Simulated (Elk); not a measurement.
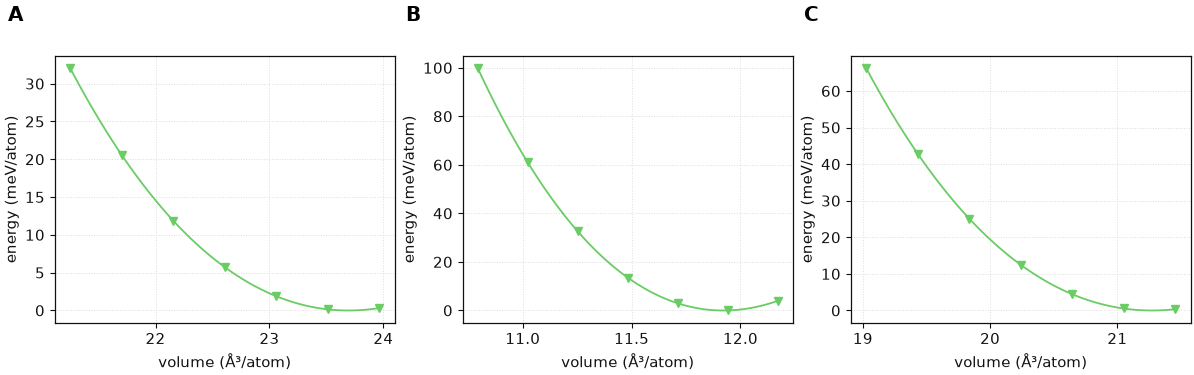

Each panel shows the energy against volume for one of these solids: GaP, F-43m (No. 216); HfN, Fm-3m (No. 225); Mg, Fm-3m (No. 225).

Method: all-electron LAPW DFT, no spin polarisation; energies at scaled volumes of the given cell, shape and fractions fixed, counted from the fit's minimum, third-order Birch-Murnaghan fit (Elk 11.2.3 (patched build)). Level: revPBE.

Match the panels to the solids.

Answer. A is Mg (energy from 0.15 meV/atom to 32.04 meV/atom, V0 23.69 Å³/atom, B0 34.2 GPa); B is HfN (energy from 0.03 meV/atom to 99.81 meV/atom, V0 11.92 Å³/atom, B0 252 GPa); C is GaP (energy from 0.35 meV/atom to 66.23 meV/atom, V0 21.27 Å³/atom, B0 73.2 GPa).

Run times: 3 timed runs behind this (revPBE equation of state) took 56 s to 10 min of wall time each, on 4 threads of Arm Neoverse N1 or Intel Xeon Platinum 8488C (Sapphire Rapids). The hosts were shared, so the times are rough.
